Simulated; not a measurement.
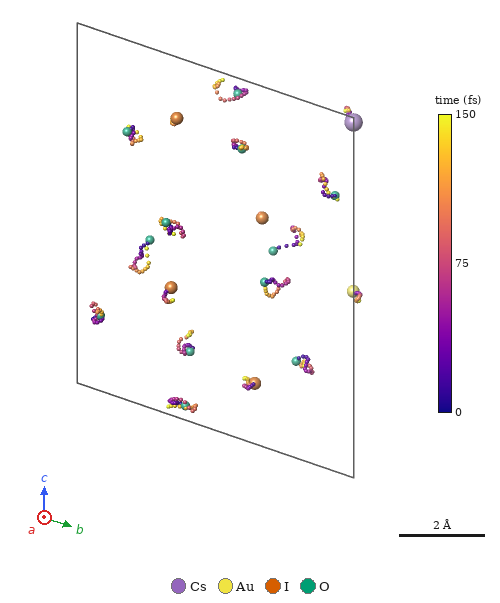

A Born-Oppenheimer molecular dynamics run of an 18-atom cell of CsAuI4O12, 150 fs long. It starts from the last geometry of an earlier run, with fresh velocities. Dots mark each atom's position at evenly spaced times, coloured by time; spheres stand at the starting positions. Seen along the a axis in the reduced simulation cell.

All numbers below come from an electronic-structure code, DFT PBE-D3(BJ), scalar-relativistic, plane waves, PAW. Settings: plane-wave cutoff 420 eV; k-point mesh 2 × 2 × 1; Fermi-Dirac smearing 0.05 eV; Langevin thermostat (NVT); set temperature 1920 K; time step 1 fs; friction 0.05 per fs.

The input:
```yaml
crystal:
  lattice:
    - [6.88765, -2.7943, 0.0]
    - [6.88765, 2.7943, 0.0]
    - [-2.752972, 0.0, 8.022492]
  atoms:
    - { symbol: Cs, position: [0.01058277, 0.98986731, 0.0129356] }
    - { symbol: Au, position: [0.23715385, 0.76460213, 0.48249805] }
    - { symbol: I, position: [0.31468704, 0.32488135, 0.16995289] }
    - { symbol: I, position: [0.63832688, 0.71979278, 0.83203926] }
    - { symbol: I, position: [0.70206302, 0.62877997, 0.36544439] }
    - { symbol: I, position: [0.32641197, 0.33376542, 0.64567641] }
    - { symbol: O, position: [0.14629079, 0.67318364, 0.25462982] }
    - { symbol: O, position: [0.31605923, 0.89197156, 0.73095322] }
    - { symbol: O, position: [0.0769413, 0.32675659, 0.19264876] }
    - { symbol: O, position: [0.67582628, 0.91622057, 0.80528229] }
    - { symbol: O, position: [0.20714658, 0.40169514, 0.96026489] }
    - { symbol: O, position: [0.53903658, 0.87988338, 0.0439627] }
    - { symbol: O, position: [0.66499839, 0.40247212, 0.23387551] }
    - { symbol: O, position: [0.52825342, 0.38838193, 0.79062035] }
    - { symbol: O, position: [0.87956924, 0.4426201, 0.54149183] }
    - { symbol: O, position: [0.52491572, 0.15364947, 0.46990401] }
    - { symbol: O, position: [0.3817964, 0.90953105, 0.44673074] }
    - { symbol: O, position: [0.1024975, 0.63451096, 0.53363586] }
basis:
  ecutwfc: 420.0
kpoints:
  mp_grid: { grid: [2, 2, 1] }
hamiltonian:
  xc: pbe
  dispersion: d3bj
scf:
  occupations: { method: fermi_dirac, width: 0.05 }
  lower_state_search: "off"
md:
  timestep: 1
  n_steps: 150
  ensemble: nvt_langevin
  temperature: 1920.0
  initial_velocities: maxwell_boltzmann
  seed: 639981
  friction: 0.05
```

Launched with:
```bash
dft run input.yaml --threads 1 --pin off --max-ram 3072MiB --backend cpu --events-out ev --progress --plain --runs-dir out
```

**How do the atoms move?**

In the second half of the run the atoms are, in the root-mean-square, this far from where they began (common drift taken out): O 0.47 Å, Cs 0.34 Å, Au 0.28 Å, I 0.22 Å. The run lasts only 150 fs, too short to tell vibration from diffusion. The mean temperature in the second half is 1798 K (standard deviation 262 K). The potential energy in the second half lies on average 138 meV per atom above the first frame.

Time and hardware: the PBE-D3(BJ) dynamics run behind this (18 atoms in its input) took 17 min of wall time on one thread of Intel Xeon Platinum 8488C (Sapphire Rapids), with a peak memory of 0.79 GiB. The host was shared, and the program was a development build.
